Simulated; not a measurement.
```
CELL_PARAMETERS angstrom
4.46910 0.00000 0.00000
0.00000 4.46910 0.00000
0.00000 0.00000 4.46910
ATOMIC_POSITIONS crystal
Nb 0.00000 0.00000 0.00000
Nb 0.50000 0.50000 0.00000
Nb 0.50000 0.00000 0.50000
Nb 0.00000 0.50000 0.50000
C 0.50000 0.00000 0.00000
C 0.00000 0.50000 0.00000
C 0.00000 0.00000 0.50000
C 0.50000 0.50000 0.50000
```

Space group Fm-3m; computed pressure about 3 GPa in this cell.

These are results of an electronic-structure code, Kohn-Sham DFT of a periodic cell, PBE, built-in PAW, not measurements.

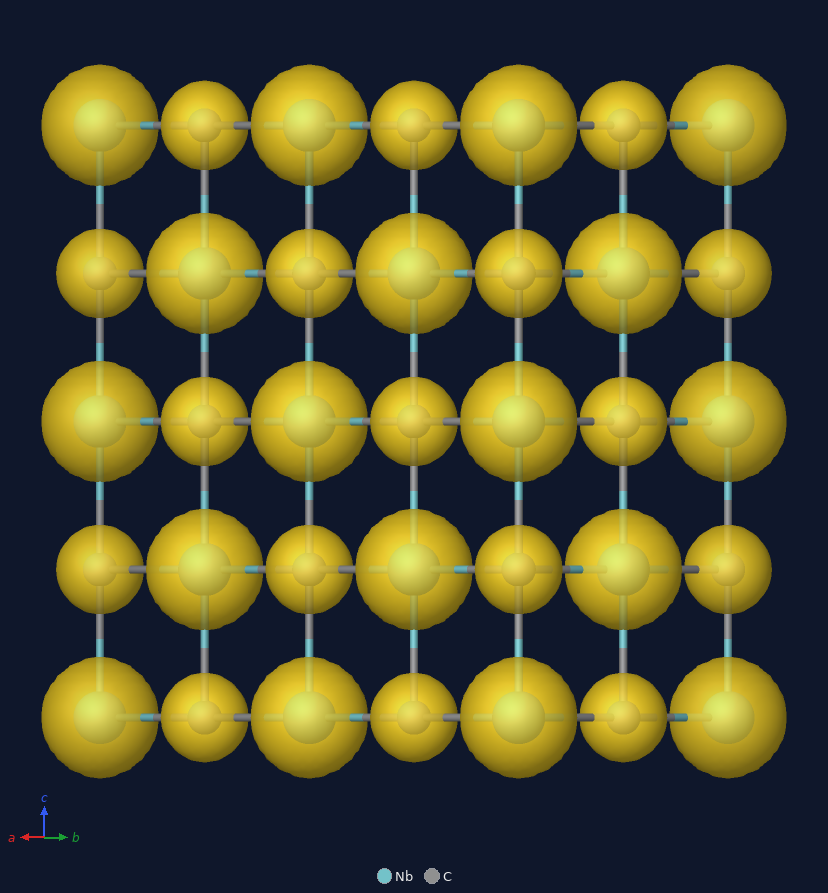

NbC. Isosurface of the valence pseudo-density at 1 e/Å³ (yellow), seen along [110]. Sticks mark near contacts.

Core electrons are frozen (PAW), and the valence fields are smoothed inside the atomic spheres.

Which contacts does the surface bridge?

Answer. At this value the density breaks into separate islands; it holds about 55 % of the electrons treated as valence (semicore included). It bridges none of the near contacts. It is pinched off along the shortest Nb–C (2.23 Å) contacts. On the grid the lowest density along these lines, outside the cores, is 0.55 e/Å³ (Nb–C, 2.23 Å).

The PBE single point behind this (2 atoms in its input) took 0.35 s of wall time on 2 threads of AMD EPYC 9R45 (Zen 5), with a peak memory of 0.35 GiB. Launch command: `dft run input.yaml --threads 2 --pin off --max-ram 5632MiB --backend cpu --events-out ev --progress --plain --runs-dir out`. The host was shared with other jobs. The program was a development build.
